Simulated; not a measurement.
Convergence test: the smearing width is varied and all else is held.
- system: TiO (P-62m, 6 atoms in the cell)
- method: DFT r2SCAN, scalar-relativistic, plane waves, PAW; cutoff 500 eV, 6×6×6 k-mesh, Gaussian smearing
ΔE is the free energy less its value at the smallest setting, 0.01 eV.
Dashed lines or grey bands mark the tolerance: 1 meV/atom and 0.1 GPa.
Values: 0.4 eV, 0.2 eV, 0.1 eV, 0.05 eV and 0.01 eV.

How do the results converge (to 1 meV/atom and 0.1 GPa)?

The free energy is within 1 meV/atom of the smallest setting's value from 0.1 eV down. It is off by −4.9 meV/atom at 0.4 eV and −1.2 meV/atom at 0.2 eV. The pressure is within 0.1 GPa of the smallest setting's value from 0.2 eV down. It is −1.34 GPa at 0.4 eV and −1.50 GPa at 0.01 eV. The free energy falls with the width because it holds the −TS term of the fractional occupations.

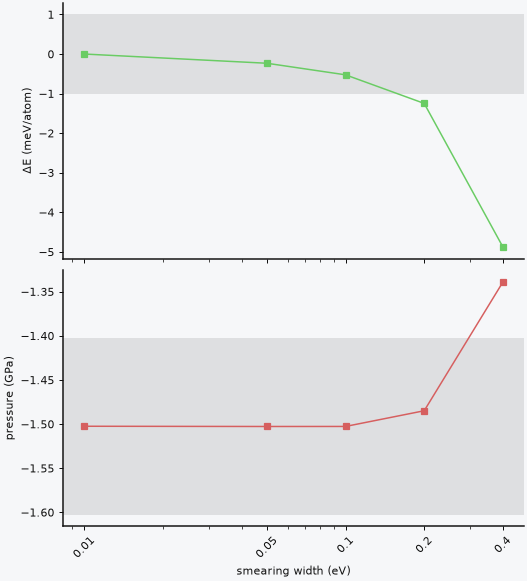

Run times: 5 timed runs behind this (r2SCAN single point; inputs of 6 atoms) needed 22 to 25 s of wall time each (median 23 s), on one thread of Intel Xeon at 2.5 GHz (Skylake/Cascade Lake). The hosts were shared with other jobs. The program was a development build.
